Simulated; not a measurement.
A series of calculations on GaP

## 1. Scan

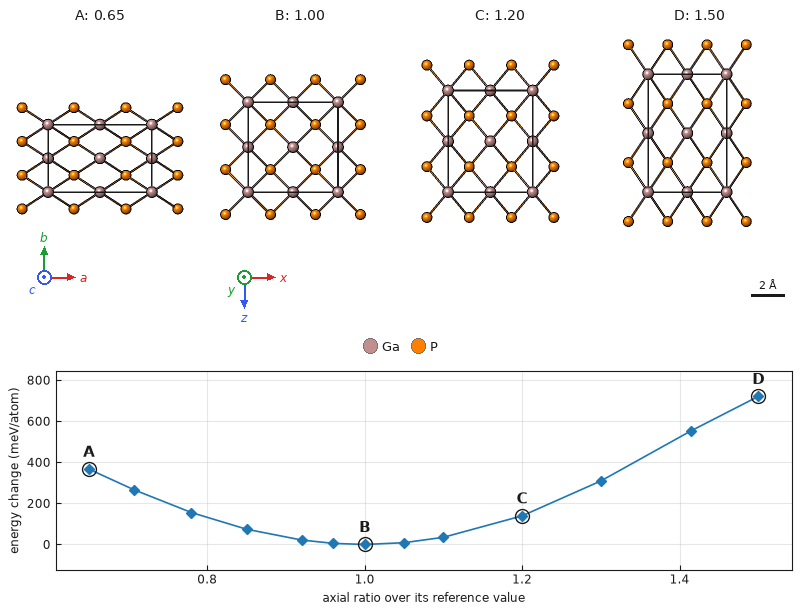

Energy scan for crystalline GaP (F-43m), in which the ratio of the cell's length along z to its lengths across, counted as 1 for the reference, is changed at fixed volume (a tetragonal or Bain path), with the atoms kept at their fractional coordinates. x, y and z are the Cartesian axes of the input. The lettered frames are marked on the plot. A ball-and-stick model of the conventional cell (4 times the calculation's cell), seen along the c axis. Lengths and directions refer to the drawn axes.

Level of theory: DFT r2SCAN, scalar-relativistic, plane waves, PAW. (plane-wave cutoff 500 eV; k-point mesh 10 × 10 × 10; occupations gaussian; smearing width 0.05 eV; no spin polarisation). Energies (free energies at the smearing named) are counted from the cell as listed in its source, which wasn't relaxed.

Question: What does the scan show?

Answer: Of the computed points the lowest is at the relative ratio 1.00, 0 meV/atom. The distortion takes the space group from F-43m to I-4m2. At the relative ratio 1.50 the cell of the drawing goes a 5.450 → 4.761 Å, b 5.450 → 7.142 Å, c 5.450 → 4.761 Å. The band gap on the mesh, 1.86 eV in the reference, closes at 0.65, 0.707, 0.78, 1.30, 1.414, 1.50.

## 2. Scan

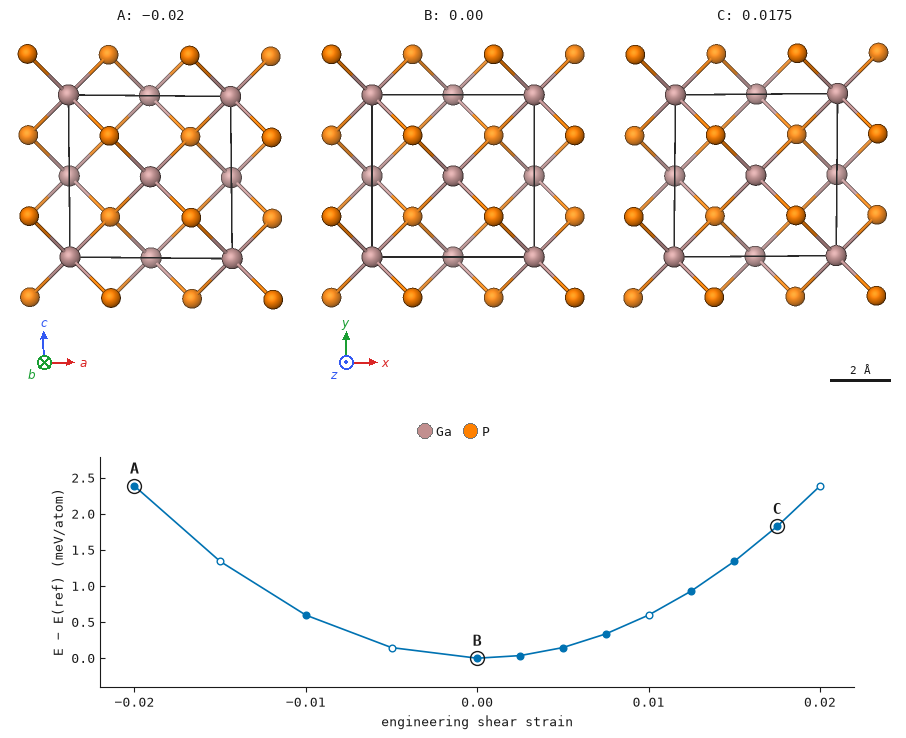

A scan of a crystal of GaP (F-43m): the cell is strained in shear in the xy plane, with the atoms kept at their fractional coordinates. x, y and z are the Cartesian axes of the input. The lettered frames are marked on the plot. Hollow markers are points alike by symmetry, not computed again. Style: ball-and-stick. Shown: the conventional cell (4 times the calculation's cell), along the b axis. Lengths and directions refer to the drawn axes.

Level of theory: DFT r2SCAN, scalar-relativistic, plane waves, PAW. Settings: plane-wave cutoff 500 eV; k-point mesh 8 × 8 × 8; occupations gaussian; smearing width 0.05 eV; no spin polarisation. Energies (free energies at the smearing named) are counted from the cell as listed in its source, which wasn't relaxed.

Describe the profile.

Answer. Of the computed points the lowest is at the strain 0.00, 0.00 meV/atom. At the ends of the scan the energy is 2.39 meV/atom (−0.02) and 2.39 meV/atom (0.02). The curvature at zero strain, (1/V) d²E/dε², is about 93 GPa; it is C₆₆ with clamped ions. The distortion takes the space group from F-43m to Imm2. At the strain −0.02 the cell of the drawing goes β 90.0° → 91.1°.

The computed points:

| engineering shear strain | E − E(ref) (meV/atom) |
| --- | --- |
| −0.0200 | 2.39 |
| −0.0150 | 1.34 |
| −0.0100 | 0.60 |
| −0.0050 | 0.15 |
| 0.0000 | 0.00 |
| 0.0025 | 0.04 |
| 0.0050 | 0.15 |
| 0.0075 | 0.34 |
| 0.0100 | 0.60 |
| 0.0125 | 0.93 |
| 0.0150 | 1.34 |
| 0.0175 | 1.83 |
| 0.0200 | 2.39 |

Points that are alike by symmetry were computed once.

## 3. Energy map

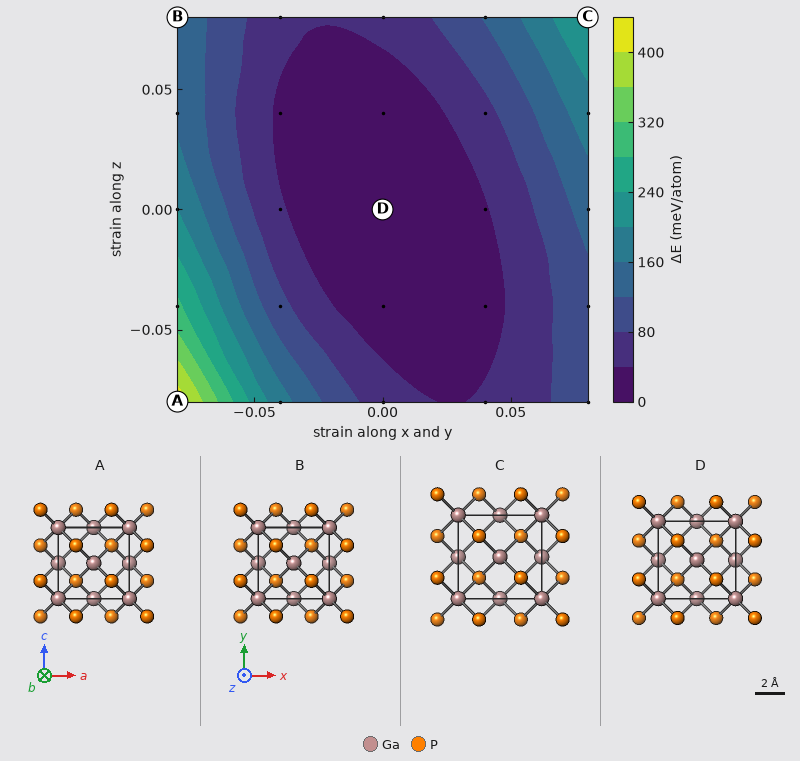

Crystalline GaP (F-43m): the cell is strained equally along x and y and separately along z, with the atoms kept at their fractional coordinates. x, y and z are the Cartesian axes of the input. The map is interpolated between the computed points (dots). The lettered frames are marked on it. A ball-and-stick model of the conventional cell (4 times the calculation's cell), seen along the b axis. Lengths and directions refer to the drawn axes.

All numbers below come from an electronic-structure code, DFT r2SCAN, scalar-relativistic, plane waves, PAW. Set-up: plane-wave cutoff 500 eV; k-point mesh 8 × 8 × 8; occupations gaussian; smearing width 0.05 eV; no spin polarisation. Energies (free energies at the smearing named) are counted from the cell as listed in its source, which wasn't relaxed.

Q: Describe the energy landscape.

A: In pairs of (strain along x and y; strain along z): the lowest computed point lies at (0.000, 0.000) (0 meV/atom), the highest at (−0.080, −0.080) (423 meV/atom). The valley is tilted: raising the in-plane strain is made harder by raising the strain along z (cross term 0.51 of the geometric mean of the two curvatures). Over the ranges scanned the energy rises more along the first axis, the in-plane strain. The pressure runs from −12.0 GPa at (0.080, 0.080) to 37.6 GPa at (−0.080, −0.080). The frames lie at A (−0.080, −0.080): 423 meV/atom, B (−0.080, 0.080): 148 meV/atom, C (0.080, 0.080): 244 meV/atom, D (0.000, 0.000): 0 meV/atom.

Time and hardware: 44 of the runs behind this (r2SCAN single point; inputs of 2 atoms) took 3.7 to 23 s of wall time each (median 10 s), on one thread of AMD EPYC (Zen 3) or Arm Neoverse V2. Launch command: `dft run input.yaml --threads 1 --pin off --max-ram 2560MiB --backend cpu --events-out ev --progress --plain --runs-dir out`. The hosts were shared, and the program was a development build.
